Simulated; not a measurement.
The compound is ZnCu₃ (space group P-6m2, No. 187), taken as the geometry relaxed with the program, DFT LDA, scalar-relativistic, plane waves, PAW.

```
Zn Cu
1.0
     2.53182    0.00000    0.00000
    -1.26591    2.19262    0.00000
     0.00000    0.00000    8.18213
Zn Cu
1 3
Direct
  0.66667 0.33333 0.00000
  0.66667 0.33333 0.50000
  0.33333 0.66667 0.25455
  0.33333 0.66667 0.74545
```

Describe the stacking along c, with columns A (0, 0), B (1/3, 2/3), C (2/3, 1/3) of the hexagonal mesh.

Zn(C) – Cu(B) – Cu(C) – Cu(B) (four layers in 8.18 Å).

As equal spheres, CBCB: hexagonal close packing.

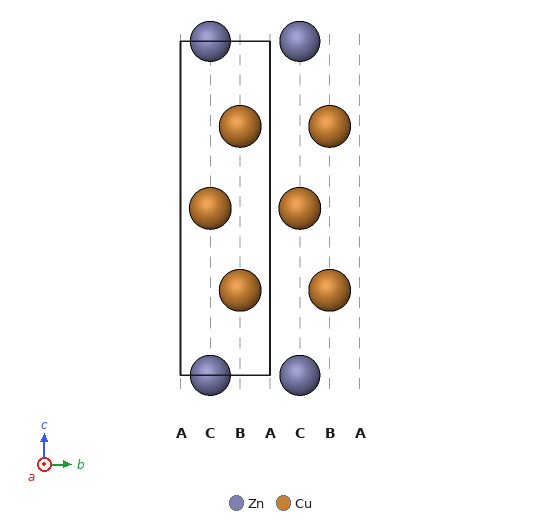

Projection along an edge of the hexagonal mesh, stacking direction c upwards. The dashed lines mark the three columns A (0, 0), B (1/3, 2/3) and C (2/3, 1/3). The sequence starts with the first layer at or above the cell's origin.

Timing: the LDA cell relaxation behind this (4 atoms in its input) took 2.4 min (wall time) on one thread of Arm Neoverse V2. The host was shared, and the program was a development build.
